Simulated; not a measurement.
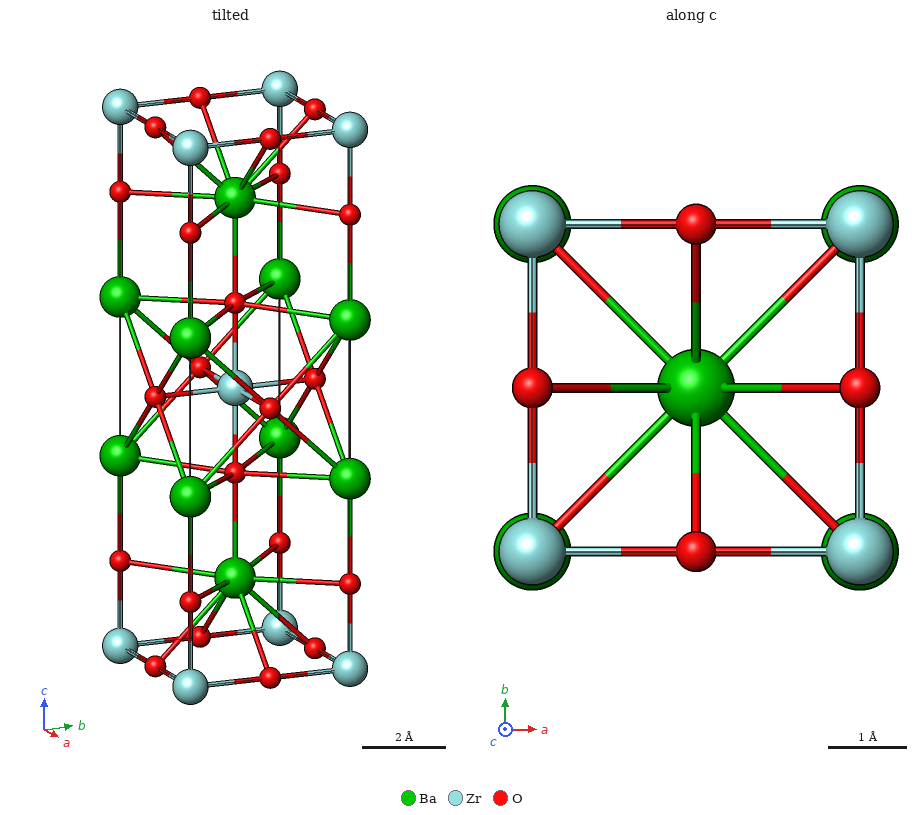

We look at a ball-and-stick model of the crystal slightly off an axis and along the c axis. One conventional unit cell is framed, with atoms on its boundary repeated.

Ba$_{2}$ZrO$_{4}$, K₂NiF₄ type, space group I4/mmm (No. 139), a = 4.222 Å, b = 4.222 Å, c = 13.508 Å, α = 90.00°, β = 90.00°, γ = 90.00°. Provenance: a structure as deposited in the Crystallography Open Database. Earlier steps of the study, as a rule a relaxation of our own, may have changed the cell and positions, so they can lie some per cent off the listed ones. An electronic-structure calculation with the program was run on it.

This one geometry was computed with an electronic-structure code (DFT, plane waves, PAW) at three levels of theory: PBE, PBEsol and r2SCAN.

Which level gives the highest pressure at this volume, and what does that say about its equilibrium volume?

Answer. Highest: PBE (0.0 GPa), which points to the largest equilibrium volume. Lowest, with the smallest volume: PBEsol (-4.3 GPa). Levels within 0.5 GPa of each other can't be told apart.

How does the band gap change with the level of theory?

Answer. PBEsol: a gap of 3.00 eV, indirect; PBE: a gap of 3.08 eV, indirect; r2SCAN: a gap of 3.57 eV, indirect.

Collect the results in a table.

Answer.
| level | cutoff (eV) | k-mesh of the run's cell | gap (eV) | pressure (GPa) |
| --- | --- | --- | --- | --- |
| PBE | 420 | 8×8×8 | 3.08 | 0.0 |
| PBEsol | 420 | 8×8×8 | 3.00 | -4.3 |
| r2SCAN | 500 | 8×8×8 | 3.57 | -1.9 |

Gaps are taken on the k-mesh, the band path or extra points of each run.

Wall times with 7 atoms in the input: PBEsol single point, 2.5 min; PBE single point, 3.4 min; r2SCAN single point, 4.5 min. They ran on one thread of Intel Xeon Platinum 8259CL (Skylake/Cascade Lake). Launch command: `dft run input.yaml --threads 1 --pin off --max-ram 2560MiB --backend cpu --events-out ev --progress --plain --runs-dir out`. The times give a sense of scale, and aren't a controlled comparison. The hosts were shared with other jobs. The program was a development build.
